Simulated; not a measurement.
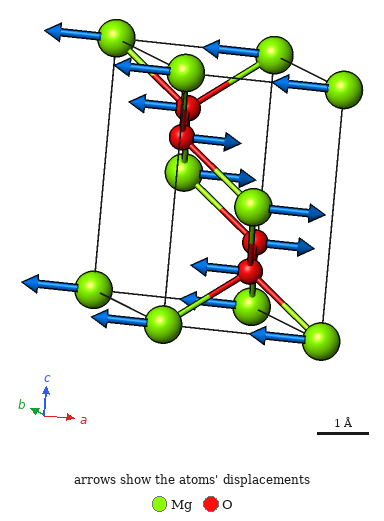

The lowest mode of crystalline MgO2, space group R-3m (No. 166), at the zone centre of a doubled cell. Displacements are drawn as blue arrows; their common scale and sign are arbitrary. Style: ball-and-stick. Shown: the cell of the calculation, slightly off an axis.

All numbers below come from DFT PBEsol, scalar-relativistic, plane waves, PAW.

The input:
```yaml
crystal:
  lattice:
    - [3.1676469373, 0.0, 0.0]
    - [-1.5838234687, -0.914420906, -3.4573706248]
    - [0.0, 5.4865254359, 0.0]
  atoms:
    - { symbol: Mg, position: [0.5, 0.0, 0.5] }
    - { symbol: Mg, position: [0.0, 0.0, 0.0] }
    - { symbol: O, position: [0.3562849402, 0.7125698805, 0.7854283134] }
    - { symbol: O, position: [0.8562849402, 0.7125698805, 0.2854283134] }
    - { symbol: O, position: [0.1437150597, 0.2874301195, 0.7145716866] }
    - { symbol: O, position: [0.6437150598, 0.2874301195, 0.2145716866] }
basis:
  ecutwfc: 420
kpoints:
  mp_grid: { grid: [10, 10, 6] }
hamiltonian:
  xc: pbesol
scf:
  occupations: { method: gaussian, width: 0.05 }
output:
  eigenvalues: true
phonons:
  method: fd
  supercell: [1, 1, 1]
  amplitude: 0.02
  eigenvectors: true
  dielectric: false
```

Command:
```bash
dft run input.yaml --threads 2 --pin off --max-ram 5120MiB --backend cpu --events-out ev --progress --plain --runs-dir out
```

Frequencies are those without the non-analytic (LO–TO) term.

> Is the structure stable against all modes at this point?

Yes: this softest mode has a real frequency, and so have all others here. That speaks for this wave vector alone: the rest of the zone wasn't checked in this run. This is a non-degenerate mode at 20.2 meV, the lowest level (the three translations aside). All motion is along a of the drawn cell; atoms of one kind move against one another, with no net shift of any sublattice; it mainly bends the Mg–O, O–O bonds; the kinetic energy is shared as Mg 51 %, O 49 %. It changes sign from one half of the doubled cell to the other: it belongs to the zone boundary, q = (0, 0, 1/2) in the reciprocal vectors of the undoubled cell.

Time and hardware: the PBEsol phonon run behind this took 85 s on 2 threads of Intel Xeon Platinum 8488C (Sapphire Rapids), with a peak memory of 0.81 GiB. The host was shared with other jobs. The program was a development build.
